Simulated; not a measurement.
```xyz
8
Lattice="4.2174 0.0000 0.0016 0.0000 3.5199 0.0000 -1.9144 0.0000 5.4737" Properties=species:S:1:pos:R:3 pbc="T T T"
Lu    1.0442    0.8106    1.0315
Lu    1.2587    2.5706    4.4438
H     3.0518    0.6103    3.1267
H    -0.7488    2.3702    2.3486
O     3.1346    0.8190    0.2910
O    -0.8316    2.5790    5.1843
O     2.1036    0.8394    3.0620
O     0.1994    2.5994    2.4133
```

Space group P2₁; a structure from a database of computed crystals, not necessarily the ambient phase; started from the database structure prototype, which need not be the ambient phase.

Computed with DFT, PBEsol, plane waves, PAW.

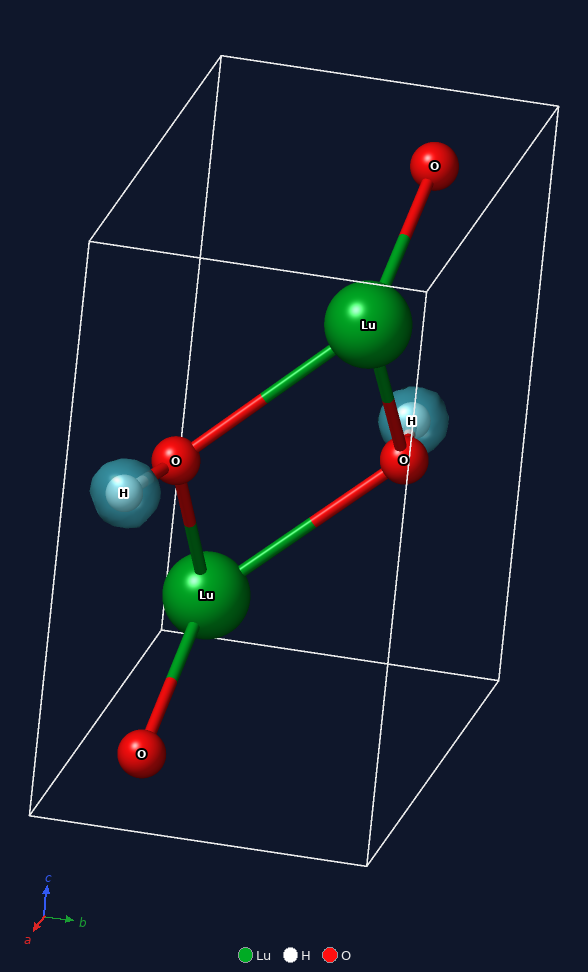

LuHO₂. Isosurface of the ELF at 0.9 (cyan), seen at an oblique angle. Core shells and regions of very low density are left out. Sticks mark near contacts.

Identify the bonds, lone pairs and shells in this picture.

The ELF exceeds this value in two regions around hydrogen nuclei, counted in one cell of 8 atoms. Any copies at cell faces, edges or corners count once. Profiles from the grid: O–H (0.98 Å): the ELF climbs to about 1 towards the hydrogen, as it does in any bond to H; an ordinary covalent bond to hydrogen. Lu–O (2.19 Å): the ELF peaks at about 0.80 in the valence shell of O, 0.6 Å from its nucleus, and drops to about 0.15 between the two atoms: no shared electron pair shows on this line.

The PBEsol relaxation behind this (8 atoms in its input) took 1.7 min (wall time) on 2 threads of AMD EPYC 7R13 (Zen 3), with a peak memory of 0.67 GiB. Command: `dft run input.yaml --threads 2 --pin off --max-ram 20275MiB --backend cpu --events-out ev --progress --plain --runs-dir out`. The host was shared, and the program was a development build.
